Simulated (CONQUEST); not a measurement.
# Converge calculation, with input and output: Cu

Cu (2 atoms in the cell), computed with Kohn-Sham DFT of a periodic cell, PBE, PseudoDojo NC PBE, no spin polarisation (CONQUEST 1.3).

The structure derives from an entry of the Crystallography Open Database. It belongs to a series of runs on one base structure; here: multisite_range = 5.

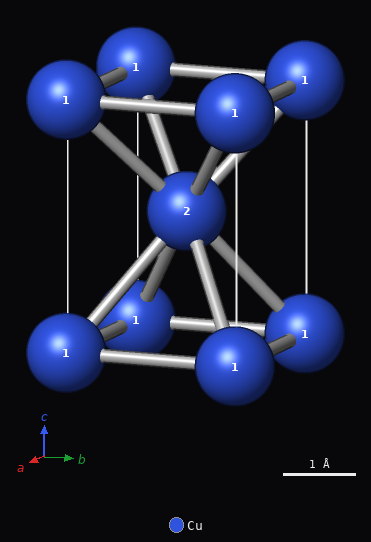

**Figure 1.** The input geometry (ball-and-stick view of the cell of the calculation, seen slightly off an axis; atoms are numbered from 1 in the order of the input). Near neighbours in the crystal (not all of them lie inside the picture): Cu has 12 Cu at 2.48 to 2.64 Å.

**Key numbers**

- outcome: converged
- space group (tolerance 0.01 Å): P2₁/m (11)
- electrons treated: 38
- free energy: −10317.8572 eV
- Fermi energy of the self-consistent step: −4.300 eV
- gap on the k-point mesh: none (metallic)
- pressure: −2.85 GPa
- largest force (length of the vector): 0.509 eV/Å
- hardware: 1 thread of AMD EPYC (Zen 3), 24 GiB of memory available, shared host
- wall time: 75 s
- peak memory: 0.68 GiB

**Input file**
```
IO.Title Cu
IO.Coordinates coords.dat
IO.FractionalAtomicCoords T
IO.Iprint 2
IO.Iprint_init 1
General.NumberOfSpecies 1
General.PseudopotentialType hamann
AtomMove.TypeOfRun static
AtomMove.FullStress T
Grid.GridCutoff 150
DM.SolutionMethod diagon
Diag.MPMesh T
Diag.GammaCentred T
Diag.MPMeshX 6
Diag.MPMeshY 6
Diag.MPMeshZ 4
Diag.kT 0.00183747
minE.SCTolerance 1e-6
Basis.MultisiteSF T
Multisite.LFD T
Multisite.Smear T
SC.MaxIters 100
IO.AtomChargeOutput T
%block ChemicalSpeciesLabel
1 63.550 Cu
%endblock
%block Cu
Atom.NumberOfSupports 10
Atom.MultisiteRange 5
Atom.LFDRange 5
%endblock
```

Launched with:
```bash
OMP_NUM_THREADS=1 Conquest
```

**Log**
```
Simulation cell dimensions:     4.8305 a0 x     4.8305 a0 x     6.8314 a0

      Atomic coordinates (a0)
         Atom         X         Y         Z  Species
            1    0.1050    4.8265    6.7934        1
            2    2.4116    2.4018    3.5070        1

         Monkhorst-Pack mesh:   6 x   6 x   4 gamma-centred
        This calculation includes non-local pseudopotentials,
         with a maximum core radius of      7.11619042

    Job title: Cu
    Job to be run: static calculation

    Ground state search:
      Support functions represented with PAO basis
      Multi-site SFs used with local filter diagonalisation
      Non-spin-polarised electrons
      Solving for the K matrix using diagonalisation
      Using Fermi-Dirac smearing

    Integration grid size:     32 x   32 x   40

    Integration grid spacing:  0.151 a0 x 0.151 a0 x 0.171 a0

    Number of species:  1
    --------------------------------------------------------
    |   #  mass (au)  Charge (e)  SF Rad (a0)  NSF  Label  |
    --------------------------------------------------------
    |   1     63.550      19.000       12.116   10  Cu     |
    --------------------------------------------------------

          PAOs are contracted to multi-site support functions
          SCF tolerance:                 0.00000100
          SCF iterations:               100

    The functional used will be GGA PBE96

           radial cut-off to be used is taken to be max PAO cut-off radius for this species:    7.116190

           greatest ang. mom. for making density from PAOs:  2
    Minimum blocs/proc is      640. Maximum blocs/proc is      640
    set_atom_dens: In set_atomic_density, electrons :      38.000000000000
 matrix_size & matrix_size_padH =           20          20
    Init_SFcoeff: Time for making initial multi-site SF coeffficients:          62.66968900 ms

    Screened ion int: energy:    -327.641714876510 Ha

    new_SC_potl: Starting.  Tolerance:  0.10000E-05

    PulayMixSC: Starting Pulay mixing, A_up =  0.500 A_dn =  0.500
    PulayMixSC: Spin non-polarised calculation.
    Init_SFcoeff: Time for making initial multi-site SF coeffficients:          62.35576900 ms
          Harris-Foulkes Energy            :      -379.251205914975458 Ha
          GroundState Energy (E-(1/2)TS)   :      -379.251392350003414 Ha
          Free Energy (E-TS)               :      -379.251578785031370 Ha
          DFT Total Energy                 :      -379.074423745999241 Ha
          Total number of electrons        :        38.000000000000384
    PulayMixSC: Pulay iteration     1 residual:              0.65661E-02
    Init_SFcoeff: Time for making initial multi-site SF coeffficients:          62.24933800 ms
          Harris-Foulkes Energy            :      -379.175371570736786 Ha
          GroundState Energy (E-(1/2)TS)   :      -379.175446078483617 Ha
          Free Energy (E-TS)               :      -379.175520586230505 Ha
          DFT Total Energy                 :      -379.157626278348459 Ha
          Total number of electrons        :        38.000010868193037
    PulayMixSC: Pulay iteration     2 residual:              0.21745E-02
    Init_SFcoeff: Time for making initial multi-site SF coeffficients:          62.23421700 ms
          Harris-Foulkes Energy            :      -379.173880803496047 Ha
          GroundState Energy (E-(1/2)TS)   :      -379.173982497668305 Ha
          Free Energy (E-TS)               :      -379.174084191840620 Ha
          DFT Total Energy                 :      -379.173784417123954 Ha
          Total number of electrons        :        38.000015015323676
    PulayMixSC: Pulay iteration     3 residual:              0.31155E-03
    Init_SFcoeff: Time for making initial multi-site SF coeffficients:          61.21731800 ms
          Harris-Foulkes Energy            :      -379.174248750043091 Ha
          GroundState Energy (E-(1/2)TS)   :      -379.174354348794054 Ha
          Free Energy (E-TS)               :      -379.174459947545017 Ha
          DFT Total Energy                 :      -379.174225375745664 Ha
          Total number of electrons        :        38.000022551325372
    PulayMixSC: Pulay iteration     4 residual:              0.75738E-04
    Init_SFcoeff: Time for making initial multi-site SF coeffficients:          62.14172700 ms
          Harris-Foulkes Energy            :      -379.174037273558838 Ha
          GroundState Energy (E-(1/2)TS)   :      -379.174140862339243 Ha
          Free Energy (E-TS)               :      -379.174244451119648 Ha
          DFT Total Energy                 :      -379.174037143738587 Ha
          Total number of electrons        :        38.000023207867521
    PulayMixSC: Pulay iteration     5 residual:              0.66251E-05
    Init_SFcoeff: Time for making initial multi-site SF coeffficients:          61.74308700 ms
          Harris-Foulkes Energy            :      -379.174052205957196 Ha
          GroundState Energy (E-(1/2)TS)   :      -379.174155971870334 Ha
          Free Energy (E-TS)               :      -379.174259737783416 Ha
          DFT Total Energy                 :      -379.174052139201365 Ha
          Total number of electrons        :        38.000023417893566
    PulayMixSC: Pulay iteration     6 residual:              0.32866E-05
    Init_SFcoeff: Time for making initial multi-site SF coeffficients:          61.44982800 ms
          Harris-Foulkes Energy            :      -379.174052666602734 Ha
          GroundState Energy (E-(1/2)TS)   :      -379.174156436166982 Ha
          Free Energy (E-TS)               :      -379.174260205731173 Ha
          DFT Total Energy                 :      -379.174052659313816 Ha
          Total number of electrons        :        38.000022656391458
    PulayMixSC: Pulay iteration     7 residual:              0.12174E-05
    Init_SFcoeff: Time for making initial multi-site SF coeffficients:          61.23105800 ms
          Harris-Foulkes Energy            :      -379.174050123435109 Ha
          GroundState Energy (E-(1/2)TS)   :      -379.174153872670217 Ha
          Free Energy (E-TS)               :      -379.174257621905383 Ha
          DFT Total Energy                 :      -379.174050123420159 Ha
          Total number of electrons        :        38.000022349230640
    PulayMixSC: Pulay iteration     8 residual:              0.52263E-07
    PulayMixSC: Reached SCF tolerance of  0.52263E-07 after      8 iterations
      | Number of electrons      =        38.000022
      |* band energy as 2Tr[K.H] =       -56.744171153188944 Ha
      |  screened ion-ion energy =      -327.641714876509752 Ha
      |  Ha correction           =         3.637689925473749 Ha
      |  XC correction           =         1.574145943992922 Ha
      | GS Energy as E-(1/2)TS   =      -379.174153872670217 Ha
      | Free Energy as E-TS      =      -379.174257621905383 Ha
      |* Harris-Foulkes energy   =      -379.174050123435109 Ha
      |* DFT total energy        =      -379.174050123420159 Ha
      |  estimated accuracy      =        -0.000000000014950 Ha

    force: Forces on atoms (Ha/a0)
    force:  Atom   X              Y              Z
    force:     1  -0.0032185322  -0.0002899767   0.0091794769
    force:     2   0.0035367724   0.0004525683  -0.0092344960

    force: Maximum force :        0.00923450(Ha/a0) on atom         2 in z direction
    force: Force Residual:        0.00981568 Ha/a0
    force: Total stress:          4.37235825    -0.04983798     0.50803186 GPa
                            -0.04979326     3.95121225     0.04504337
                             0.51058353     0.04515221     0.23128915
    force: Average pressure:     -2.85161988 GPa

    force: Finished force
    get_E_and_F: Change in energy during last step of electronic optimisation:  0.25432E-05

    BIBLIOGRAPHY: Please consider citing the following references in the conquest.bib file

    CONQUEST:         Bowler2002pt, Miyazaki2004, Nakata2020
    Basis:            Bowler2019, Nakata2014, Nakata2015
    DM:               Bowler:2006xr
    Pseudopotentials: Hamann2013, Bowler2019
    XC functional:    Perdew1996
```

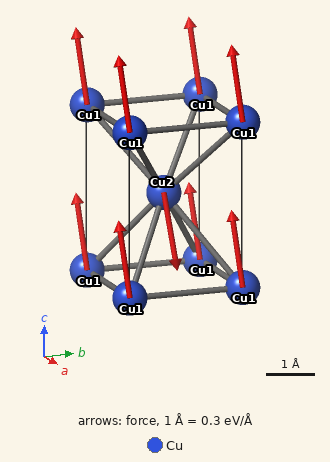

**Figure 2.** Forces on the atoms as red arrows (ball-and-stick view of the cell of the calculation, seen slightly off an axis; atoms are numbered from 1 in the order of the input). The largest act on Cu2 (0.51 eV/Å); Cu1 (0.50 eV/Å). The geometry is not a stationary point of this energy.
